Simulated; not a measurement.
**Mending a single-point calculation on WSi2**

System: WSi2 (9 atoms in the cell).
Method of run 1: DFT, PBE, plane waves, PAW.

The structure derives from a Materials Project entry. Text and figures count atoms from 1; the logs count them from 0 in places.

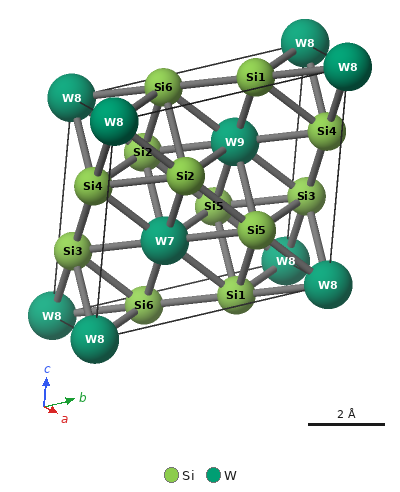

Fig. 1: The structure (ball-and-stick view of the reduced cell, seen slightly off an axis; atoms are numbered from 1 in the order of the input). An atom can appear more than once, as a periodic image.

Input file, run 1:
```yaml
crystal:
  lattice:
    - [7.7358807755, 0.0, 0.0]
    - [-3.8679403878, 6.699469158, 0.001237293]
    - [0.0, 2.2335880767, 2.2995318927]
  atoms:
    - { symbol: Si, position: [0.6673769947, 0.6666666667, 0.0] }
    - { symbol: Si, position: [0.3340436614, 0.0, 0.0] }
    - { symbol: Si, position: [0.000710328, 0.3333333333, 0.0] }
    - { symbol: Si, position: [0.999289672, 0.6666666667, 0.0] }
    - { symbol: Si, position: [0.6659563386, 0.0, 0.0] }
    - { symbol: Si, position: [0.3326230053, 0.3333333333, 0.0] }
    - { symbol: W, position: [0.3333333333, 0.6666666667, 0.0] }
    - { symbol: W, position: [0.0, 0.0, 0.0] }
    - { symbol: W, position: [0.6666666667, 0.3333333333, 0.0] }
basis:
  ecutwfc: 420
kpoints:
  mp_grid: { grid: [6, 6, 15] }
hamiltonian:
  xc: pbe
scf:
  occupations: { method: gaussian, width: 0.1 }
  convergence: { dr2_threshold: -1.0e-06 }
  max_iter: 50
output:
  forces: true
  eigenvalues: true
  stress: true
```

Command:
```bash
dft run input.yaml --threads 8 --pin off --max-ram 28672MiB --backend cpu --events-out ev --progress --plain --runs-dir out
```

Hardware: 8 threads of Intel Xeon @ 2.50GHz (Skylake/Cascade Lake), 192 GiB of memory available, shared host.

Output (run 1):
```
Error: invalid value for `scf.convergence.dr2_threshold`: must be finite and > 0; got -0.000001 eV
```

Question: Diagnose this run and give a change of the input that cures it.

Answer: The input was spoiled on purpose: a threshold that can't be met (`scf.convergence.dr2_threshold`). The program refused the input: “invalid value for `scf.convergence.dr2_threshold`: must be finite and > 0; got -0.000001 eV”

A run of the same system that converges differs from this input as follows (lines with − go, lines with + come):
```diff
-  convergence: { dr2_threshold: -1.0e-06 }
-  max_iter: 50
```

Output, shortened to warnings, some set-up lines, iterations and results (run 2):
```
Basis set: ecut = 420 eV, 2333 PW (Γ), exchange–correlation on 108×108×48 points (8 copies of the dense FFT grid, shifted against one another)
Symmetry: 12 space group operations
k-points: 160 of 540
Initial density: superposition of atomic densities (neutral atoms: chi_scale 0, normalization atom), corrected by the library's trained network
[...]
SCF iter   1: F=—  HF=-34972.210455 eV  |F-HF|=—  |Δ(HF+E_count)|=         —  Δρ=3.67e-3  dr2=7.23e-3  ethr=1.77e-3  ⟨swp⟩=7.3  Hψ=30714  notcnv=0  defer=1
SCF iter   2: F=—  HF=-34972.210270 eV  |F-HF|=—  |Δ(HF+E_count)|=   1.85e-4  Δρ=2.10e-3  dr2=2.97e-3  ethr=1.09e-5  ⟨swp⟩=2.0  Hψ=12687  notcnv=0  defer=4
SCF iter   3: F=—  HF=-34972.210384 eV  |F-HF|=—  |Δ(HF+E_count)|=   1.14e-4  Δρ=4.12e-4  dr2=2.96e-4  ethr=4.50e-6  ⟨swp⟩=2.0  Hψ=9054  notcnv=0  defer=4
SCF iter   4: F=—  HF=-34972.210333 eV  |F-HF|=—  |Δ(HF+E_count)|=   5.11e-5  Δρ=1.49e-4  dr2=3.02e-5  ethr=4.48e-7  ⟨swp⟩=2.1  Hψ=9127  notcnv=0  defer=4
SCF iter   5: F=—  HF=-34972.210316 eV  |F-HF|=—  |Δ(HF+E_count)|=   1.66e-5  Δρ=3.23e-5  dr2=2.36e-6  ethr=4.57e-8  ⟨swp⟩=2.1  Hψ=9451  notcnv=0  defer=4
SCF iter   6: F=—  HF=-34972.210316 eV  |F-HF|=—  |Δ(HF+E_count)|=   4.01e-7  Δρ=1.13e-5  dr2=2.98e-7  ethr=3.58e-9  ⟨swp⟩=2.3  Hψ=8605  notcnv=0  defer=4
SCF iter   7: F=-34972.210316 eV  HF=-34972.210316 eV  |F-HF|=9.20e-9  |Δ(HF+E_count)|=   6.42e-8  Δρ=2.15e-6  dr2=1.09e-8  ethr=1.52e-10  ⟨swp⟩=9.0  Hψ=26396  notcnv=0
SCF 1 converged in 7 iterations: F = -34972.210316 eV  dr2 = 1.09e-8
SCF converged after 7 iterations
Free energy (F): -34972.210316 eV
Harris-Foulkes:  -34972.210316 eV  (|F-HF|=9.20e-9)
Internal energy: -34972.207258 eV  (E = F + TS)
E sigma→0 (E₀):  -34972.208787 eV
Entropy (-TS):   -0.003058 eV (-0.340 meV/atom)
Fermi energy:    17.079968 eV
--- Per-component energies (eV) ---
  E_band       = -220.178163
  E_kinetic    = 1630.564178
  E_local      = -2797.932200  (includes V_loc(G=0)·N_el)
  E_nonlocal   = 152.994356
  E_hartree    = 1102.854046
  E_xc         = -1148.369467
  E_vxc        = -1019.172432  (∫ρ·V_xc dr)
  E_paw        = -28765.584024  (= ΣΔE_a)
  E_vpaw       = -392.346164  (= ΣTr[D̂ρ^β])
  E_aug_tail   = -0.000175  (compensation charges beyond the density's cutoff)
  E_ewald      = -5146.733972
  E_smearing   = -0.003058  (= −TS)
  E_closure    = -0.000000  (closes the sum)
  Σ components = -34972.210316   (vs F -34972.210316, Δ=0.00e0)
--- Forces (eV/Å), atoms counted from 1 ---
  atom   1  Si    -0.00077143    -0.00000000     0.00000000
  atom   2  Si    -0.00077143    -0.00000000     0.00000000
  atom   3  Si    -0.00077143    -0.00000000     0.00000000
  atom   4  Si     0.00077143     0.00000000    -0.00000000
  atom   5  Si     0.00077143     0.00000000    -0.00000000
  atom   6  Si     0.00077143     0.00000000    -0.00000000
  atom   7  W      0.00000000     0.00000000     0.00000000
  atom   8  W      0.00000000     0.00000000     0.00000000
  atom   9  W      0.00000000    -0.00000000    -0.00000000
  max |Σ_I F_I| component: 1.39e-17 eV/Å
--- Stress (GPa, compression-positive) ---
       11.438186      -0.000000      -0.000000
       -0.000000      12.613517       0.000215
       -0.000000       0.000215      -0.006240
  P = ⅓ Tr σ = 8.0152 GPa (80.152 kbar)
```

The two runs side by side:

| quantity | run 1 | run 2 |
| --- | --- | --- |
| outcome | refused | converged |
| free energy per atom (eV) | – | −3885.8011 |
| gap on the mesh (eV) | – | 0.00 |
| pressure (GPa) | – | 8.02 |
| volume per atom (Å³) | – | 13.24 |
| largest force (eV/Å) | – | 0.001 |
| SCF iterations | – | 7 |
| irreducible k-points | – | 160 |
| plane waves at Γ | – | 2333 |

Notes on run 2: Spin–orbit coupling is left out, which matters for W.
